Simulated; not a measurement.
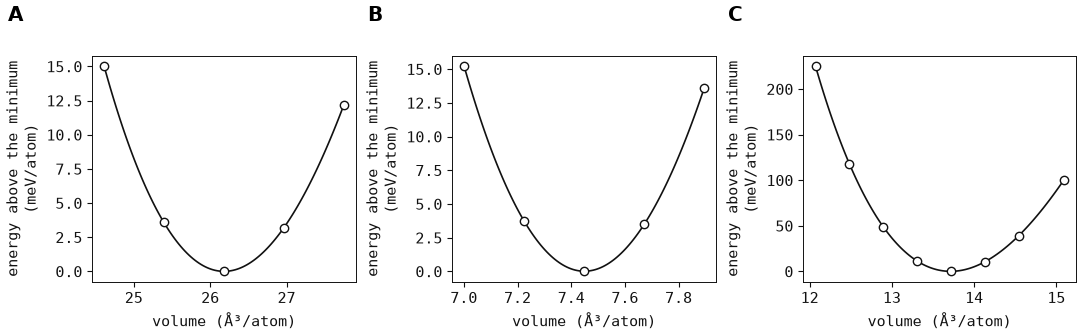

Each panel shows the energy above the minimum against volume for one of these solids: B₂O₃, Cmc2_1 (No. 36); Mg₃Sb₂, P-3m1 (No. 164); Rh, Fm-3m (No. 225).

Computed with an electronic-structure code: third-order Birch-Murnaghan fit to density functional energies at scaled volumes of the given relaxed cell, shape and atoms relaxed at each volume (as far as symmetry leaves them free); energies count from the fitted minimum; plane waves with PAW datasets, Γ-centred k mesh. Level: r2SCAN, no spin polarisation.

> Which panel belongs to which solid?

A is Mg₃Sb₂ (energy above the minimum from 0.0 meV/atom to 15.0 meV/atom, V0 26.18 Å³/atom, B0 45.9 GPa); B is B₂O₃ (energy above the minimum from 0.0 meV/atom to 15.2 meV/atom, V0 7.449 Å³/atom, B0 172 GPa); C is Rh (energy above the minimum from 0.0 meV/atom to 225.0 meV/atom, V0 13.71 Å³/atom, B0 282 GPa).

For B₂O₃, limits of the calculation: pressure derivative unusual.

For Mg₃Sb₂, limits of the calculation: a crossing between the sampled k points may be missed; coarse k mesh.

Timing: 18 of the runs behind this needed 3 to 97 s of wall time each (median 22 s), on 1 to 2 threads of Arm Neoverse V2 or Intel Xeon Platinum 8259CL (Skylake/Cascade Lake). The hosts were shared, and the program was a development build.
